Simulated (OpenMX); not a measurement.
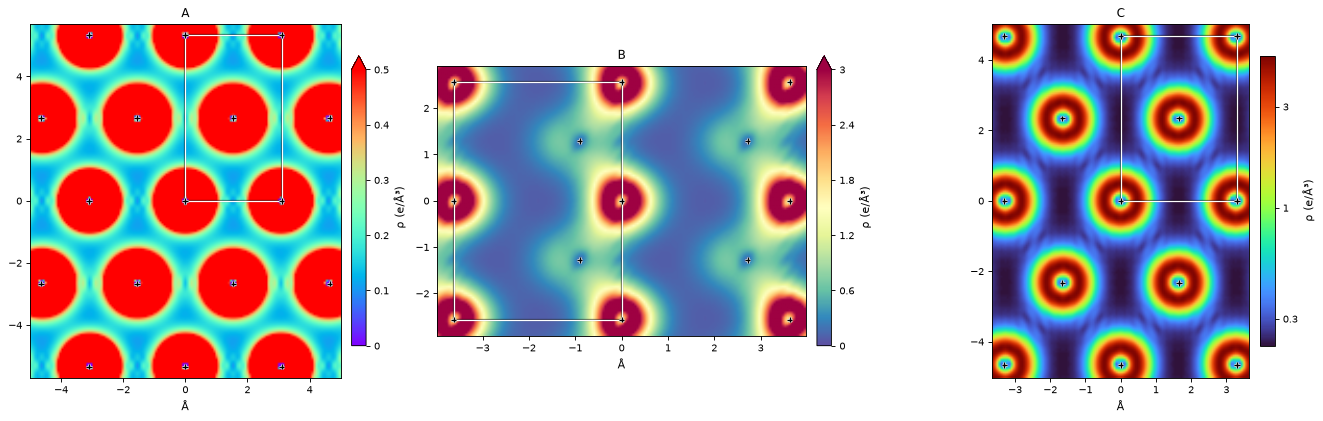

The valence electron density of 3 systems, each on a plane through atoms (crosses mark nuclei in the plane).

These are results of Kohn-Sham DFT of a periodic cell, PBE, OpenMX 2013 PBE set in OpenMX 3.8.5, not measurements.

System 1: BN, the (110) plane of the conventional cell. Space group F-43m; a cell that goes back to a database of computed crystals (as listed there, or changed since), not necessarily the ambient phase.

System 2: Ta, the (101) plane of the conventional cell. Space group Im-3m; computed pressure about 5 GPa in this cell.

System 3: AgAu, the (101̄) plane of the conventional cell. Space group P4/mmm; a generated structure, not necessarily the stable one; computed pressure about −11 GPa in this cell.

```yaml
crystal:
  lattice:
    - [3.09761, 0.00000, 0.00000]
    - [0.00000, 3.09761, 0.00000]
    - [0.00000, 0.00000, 4.35182]
  atoms:
    - { symbol: Ag, position: [0.00000, 0.00000, 0.00000] }
    - { symbol: Au, position: [0.50000, 0.50000, 0.50000] }
```

### Match each panel to its system.

Panel A is system 3, AgAu: the plane holds Ag and Au. Ag–Au (3.09 Å): ρ at the midpoint is about 0.17 e/Å³. Panel B is system 1, BN: the plane holds N and B. B–N (1.57 Å): ρ at the midpoint is about 1.4 e/Å³. Panel C is system 2, Ta: the plane holds Ta. Ta–Ta (2.86 Å): ρ is about 0.31 e/Å³ halfway.

Wall time of the runs: PBE band structure (2 runs), 48 s to 4.8 min each on one thread of Arm Neoverse V1; PBE single point (2 atoms), 4.5 min on one thread of Intel Xeon Platinum 8259CL (Skylake/Cascade Lake). Launch command of the longest: `openmx BN.dat -nt 1 > BN.std`. This isn't a like-for-like benchmark. The hosts were shared, so the times are rough.
